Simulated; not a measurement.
## Si: 6 runs along one coordinate

System: Si (Amm2, 8 atoms in the cell).
Method: DFT PBEsol, scalar-relativistic, plane waves, PAW, PAW set soft_1, no spin polarisation.

The 6 runs differ only in the geometry, by a shift of atoms along one path in a fixed cell. The shift s is measured from run 4: Si5 moves along the Cartesian direction (0.00, 0.00, 1.00), and Si1, Si2, Si3, Si4, Si6, Si7 and Si8 with it in fixed proportion. The structure derives from a Materials Project entry.

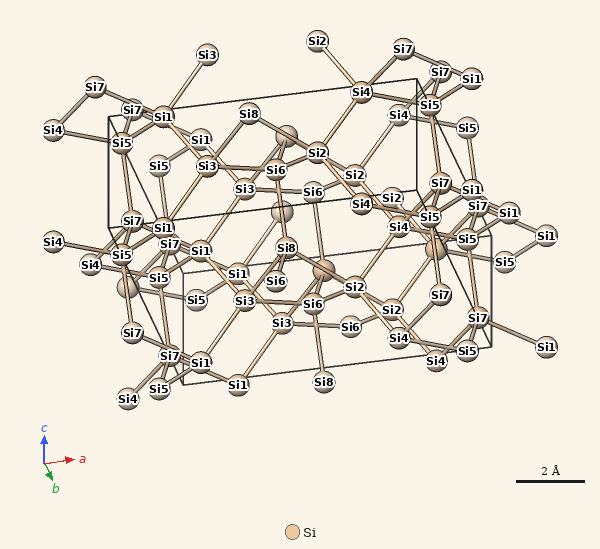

Figure 1. The structure of run 4 (ball-and-stick view of the cell 2 times as large as that of the calculation, set on its symmetry axes, seen at an oblique angle; neighbours outside the cell are drawn fainter; atoms are numbered from 1 in the order of the input). An atom can appear more than once, as a periodic image.

**Input of run 4**
```yaml
crystal:
  lattice:
    - [0.0, 0.0, 3.8373624245]
    - [3.3221878745, -3.3221878745, -1.9186812122]
    - [6.644375749, 6.644375749, 0.0]
  atoms:
    - { symbol: Si, position: [-0.0626832224, 0.0, 0.1787304307] }
    - { symbol: Si, position: [0.4446855068, 0.0, 0.6787304307] }
    - { symbol: Si, position: [0.4446855068, 0.0, 0.3212695693] }
    - { symbol: Si, position: [-0.0626832224, 0.0, 0.8212695693] }
    - { symbol: Si, position: [0.8341951141, 0.6425391386, 0.0] }
    - { symbol: Si, position: [0.4263417401, 0.6425391386, 0.5] }
    - { symbol: Si, position: [0.1916559755, 0.3574608614, 0.0] }
    - { symbol: Si, position: [0.7838026015, 0.3574608614, 0.5] }
basis:
  ecutwfc: 420
kpoints:
  mp_grid: { grid: [10, 10, 4] }
hamiltonian:
  xc: pbesol
  pseudopotentials: { kind: paw, paw: { folder: soft_1 } }
scf:
  occupations: { method: gaussian, width: 0.03 }
output:
  forces: true
  stress: true
  eigenvalues: true
```

Command:
```bash
dft run input.yaml --threads 2 --pin off --max-ram 4096MiB --backend cpu --events-out ev --progress --plain --runs-dir out
```

Run 2 differs from it as follows:
```diff
-    - { symbol: Si, position: [-0.0626832224, 0.0, 0.1787304307] }
-    - { symbol: Si, position: [0.4446855068, 0.0, 0.6787304307] }
-    - { symbol: Si, position: [0.4446855068, 0.0, 0.3212695693] }
-    - { symbol: Si, position: [-0.0626832224, 0.0, 0.8212695693] }
-    - { symbol: Si, position: [0.8341951141, 0.6425391386, 0.0] }
-    - { symbol: Si, position: [0.4263417401, 0.6425391386, 0.5] }
-    - { symbol: Si, position: [0.1916559755, 0.3574608614, 0.0] }
-    - { symbol: Si, position: [0.7838026015, 0.3574608614, 0.5] }
+    - { symbol: Si, position: [-0.066367587, 0.0, 0.1787304307] }
+    - { symbol: Si, position: [0.4483698714, 0.0, 0.6787304307] }
+    - { symbol: Si, position: [0.4483698714, 0.0, 0.3212695693] }
+    - { symbol: Si, position: [-0.066367587, 0.0, 0.8212695693] }
+    - { symbol: Si, position: [0.7881218011, 0.6425391386, 0.0] }
+    - { symbol: Si, position: [0.4724150531, 0.6425391386, 0.5] }
+    - { symbol: Si, position: [0.1455826625, 0.3574608614, 0.0] }
+    - { symbol: Si, position: [0.8298759145, 0.3574608614, 0.5] }
```

**Results, with one run withheld**

```tsv
run	shift s of Si5 (Å)	free energy per atom, from the lowest run given (meV)	pressure (GPa)	force along the path (eV/Å)
1	−0.2652	86.52	−2.27	2.901
2	−0.1768	?	?	?
3	−0.0884	32.36	−1.91	1.918
4	0.0000	14.58	−1.82	1.294
5	0.0884	3.72	−1.74	0.670
6	0.1768	0.00	−1.72	0.000
```

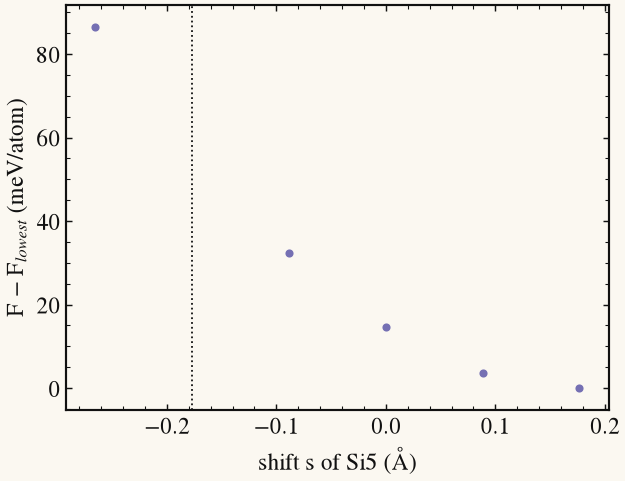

Figure 2. Free energy per atom of the runs given; the dotted line marks run 2.

What should run 2 give?

A cubic polynomial in the coordinate, fitted to the 5 runs given, misses them by at most 0.03 meV per atom. With x = s + 0.0177, it reads F = 17.633 − 178.16 x + 430.14 x² + 102.61 x³ (meV per atom). At run 2 it gives 56.45 meV per atom, and the run itself gives 56.60. The slope of the fit gives a force −dF/ds of 2.458 eV/Å along the path (summed over the atoms that move), and the printed forces give 2.476 eV/Å. The fit has its minimum at s = 0.1760 Å.

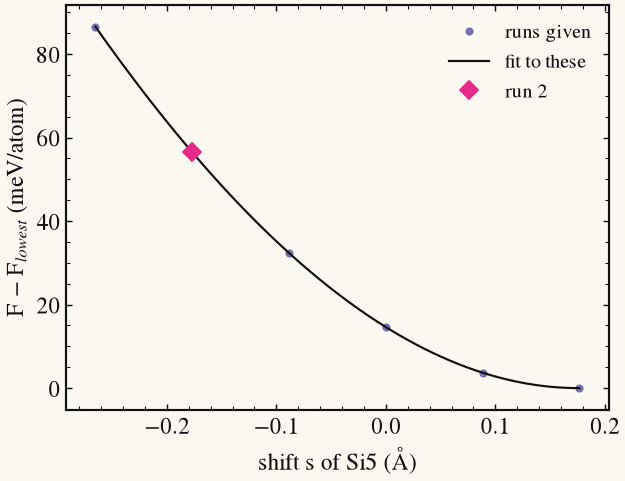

Figure 3. The fit and the withheld run.

**Output, shortened to warnings, some set-up lines, iterations and results (run 2)**
```
Warning: [file] the record states the generating functional pbe (its physics header spells it `PBE`), which answers neither for hamiltonian.xc's functional nor for the pbesol family's — results may be inconsistent (PPs are generated against a specific XC)
Basis set: ecut = 420 eV, 3315 PW (Γ), exchange–correlation on 54×72×128 points (8 copies of the dense FFT grid, shifted against one another)
Symmetry: 4 space group operations
k-points: 93 of 400 (time reversal used)
Initial density: superposition of atomic densities (chi_scale 0.1, normalization cell)
[...]
SCF iter   1: F=—  HF=-4971.118763 eV  |F-HF|=—  |Δ(HF+E_count)|=         —  Δρ=4.27e-2  dr2=3.17e0  ethr=3.10e-3  ⟨swp⟩=8.5  Hψ=14689  notcnv=0
SCF iter   2: F=—  HF=-4970.458643 eV  |F-HF|=—  |Δ(HF+E_count)|=   6.60e-1  Δρ=2.39e-2  dr2=1.01e0  ethr=3.10e-3  ⟨swp⟩=1.9  Hψ=3197  notcnv=0  defer=144
SCF iter   3: F=—  HF=-4970.166554 eV  |F-HF|=—  |Δ(HF+E_count)|=   2.92e-1  Δρ=2.36e-3  dr2=1.47e-2  ethr=3.10e-3  ⟨swp⟩=3.0  Hψ=3928  notcnv=0  defer=144
SCF iter   4: F=—  HF=-4970.169750 eV  |F-HF|=—  |Δ(HF+E_count)|=   3.20e-3  Δρ=9.43e-4  dr2=3.34e-3  ethr=4.60e-5  ⟨swp⟩=2.8  Hψ=3272  notcnv=0  defer=255
SCF iter   5: F=—  HF=-4970.171117 eV  |F-HF|=—  |Δ(HF+E_count)|=   1.37e-3  Δρ=1.92e-4  dr2=1.78e-4  ethr=1.05e-5  ⟨swp⟩=2.2  Hψ=2963  notcnv=0  defer=255
SCF iter   6: F=—  HF=-4970.171163 eV  |F-HF|=—  |Δ(HF+E_count)|=   4.55e-5  Δρ=5.96e-5  dr2=9.72e-6  ethr=5.56e-7  ⟨swp⟩=2.5  Hψ=3280  notcnv=0  defer=255
SCF iter   7: F=—  HF=-4970.171196 eV  |F-HF|=—  |Δ(HF+E_count)|=   3.36e-5  Δρ=1.31e-5  dr2=5.23e-7  ethr=3.04e-8  ⟨swp⟩=2.4  Hψ=3688  notcnv=0  defer=255
SCF iter   8: F=-4970.171197 eV  HF=-4970.171197 eV  |F-HF|=4.19e-10  |Δ(HF+E_count)|=   3.25e-7  Δρ=3.51e-6  dr2=4.21e-8  ethr=3.13e-10  ⟨swp⟩=13.1  Hψ=13339  notcnv=0
SCF 1 converged in 8 iterations: F = -4970.171197 eV  dr2 = 4.21e-8
SCF converged after 8 iterations
Free energy (F): -4970.171197 eV
Harris-Foulkes:  -4970.171197 eV  (|F-HF|=4.19e-10)
Internal energy: -4970.170844 eV  (E = F + TS)
E sigma→0 (E₀):  -4970.171020 eV
Entropy (-TS):   -0.000353 eV (-0.044 meV/atom)
Fermi energy:    5.822523 eV
--- Per-component energies (eV) ---
  E_band       = 20.571967
  E_kinetic    = 319.391371
  E_local      = -236.524500  (includes V_loc(G=0)·N_el)
  E_nonlocal   = 182.036519
  E_hartree    = 73.253380
  E_xc         = -444.823697
  E_vxc        = -379.072316  (∫ρ·V_xc dr)
  E_paw        = -3980.914693  (= ΣΔE_a)
  E_vpaw       = -11.765765  (= ΣTr[D̂ρ^β])
  E_aug_tail   = 0.000304  (compensation charges beyond the density's cutoff)
  E_ewald      = -882.842013
  E_core_change = 0.252486  (= ΣΔE_core)
  E_smearing   = -0.000353  (= −TS)
  E_closure    = -0.000000  (closes the sum)
  Σ components = -4970.171197   (vs F -4970.171197, Δ=0.00e0)
--- Forces (eV/Å), atoms counted from 1 ---
  atom   1  Si    -0.14357395    -0.14357395     0.53648237
  atom   2  Si    -0.61280746    -0.61280746     0.60798657
  atom   3  Si     0.61280746     0.61280746     0.60798657
  atom   4  Si     0.14357395     0.14357395     0.53648237
  atom   5  Si     0.01203463    -0.01203463     0.04951743
  atom   6  Si     0.62420388    -0.62420388    -1.19396510
  atom   7  Si    -0.01203463     0.01203463     0.04951743
  atom   8  Si    -0.62420388     0.62420388    -1.19396510
  max |Σ_I F_I| component: 4.25e-5 eV/Å
--- Stress (GPa, compression-positive) ---
       -2.124658       0.200339      -0.000000
        0.200339      -2.124658       0.000000
       -0.000000       0.000000      -1.877455
  P = ⅓ Tr σ = -2.0423 GPa (-20.423 kbar)
```

Warnings of the run: the PAW datasets were made with another functional.

Time and hardware: 6 timed runs behind this (PBEsol single point; inputs of 8 atoms) needed 29 to 33 s of wall time each (median 31 s), on 2 threads of Arm Neoverse N1. The hosts were shared, and the program was a development build.
